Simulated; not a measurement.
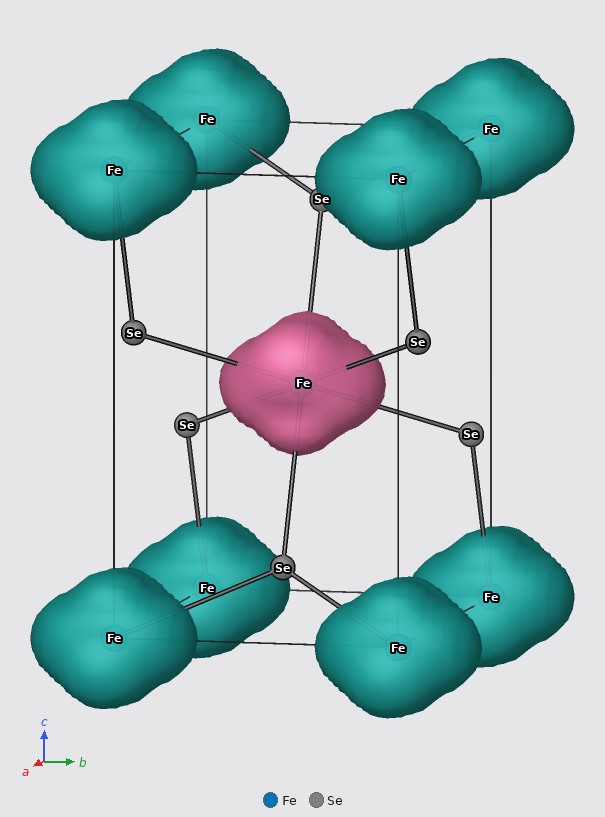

The picture shows: FeSe2. Isosurfaces of the spin density at +0.1 (teal) and −0.1 e/Å³ (pink), seen slightly off an axis. Sticks mark near contacts.

Space group Pnnm; not relaxed (largest force 0.7 eV/Å); computed pressure about 13 GPa in this cell; Hubbard U of 2.4 eV on Fe d only; spin-polarised.

Method: DFT, PBE+U, PAW, plane waves, scalar-relativistic.

```xyz
6
Lattice="4.8002 0.0000 0.0000 0.0000 0.0000 -3.5834 0.0000 5.7823 0.0000" Properties=species:S:1:pos:R:3 pbc="T T T"
Fe    0.0000    0.0000    0.0000
Fe    2.4001    2.8912   -1.7917
Se    1.0210    2.1400    0.0000
Se    3.7792    3.6423    0.0000
Se    3.4211    0.7511   -1.7917
Se    1.3791    5.0312   -1.7917
```

> Describe the spin distribution.

The spin density sits on Fe: +2.0 μB and −2.0 μB in one cell of 6 atoms: antiferromagnetic in this solution, which needn't be the ground state, with nearest magnetic neighbours parallel and the sign changing further off. The cell of the calculation (6 atoms) carries 0.0 μB of net spin moment.

A run of the calculation behind this (6 atoms in its input) needed 41 s of wall time on 2 threads of Arm Neoverse V2, with a peak memory of 0.77 GiB. The host was shared, so the time is rough. The program was a development build.
